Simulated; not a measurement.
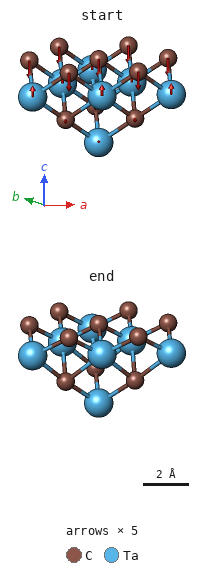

The structure of a slab of composition Ta₃C₄ (cut from the Fm-3m phase) before (top) and after (bottom) a constrained relaxation, at one scale. The red arrows give the displacements, magnified 5 times.

A ball-and-stick model of the atoms within 4.2 Å of the atom that moves most (axes of the 3 × 3 repeat of the cell, outlined in the plane, without the vacuum), seen from a free direction.

Case: clean slab, lower half held. The slab is the (1 1 1) face of TaC. 3 atoms are held fixed.

Theory: DFT PBEsol, scalar-relativistic, plane waves, PAW. Settings: plane-wave cutoff 420 eV; k-point mesh 9 × 9 × 1; occupations gaussian; smearing width 0.1 eV; no spin polarisation; dipole correction; atoms relaxed in a fixed cell; force threshold 0.03 eV/Å; at most 70 steps.

> Describe what moved and what it gained.

The largest move is that of a C atom, 0.18 Å along the normal (−c). Largest moves by element: C 0.18 Å, Ta 0.11 Å. The cell stays as it was. Among the contacts that change: C–Ta 2.220 → 2.069 Å, C–Ta 2.220 → 2.307 Å, Ta–Ta 3.139 → 3.208 Å, C–Ta 2.220 → 2.184 Å. Bond angles that change, for instance: Ta–C–Ta 90.0° → 98.7°. The energy falls by 0.470 eV per cell of the calculation in 4 geometry steps. Largest force component left free by the constraints: 3.5 eV/Å at the start, 0.0079 eV/Å at the end. Cost: 19 s on 2 threads of Arm Neoverse V2, with other jobs on the host, peak memory 0.45 GiB.
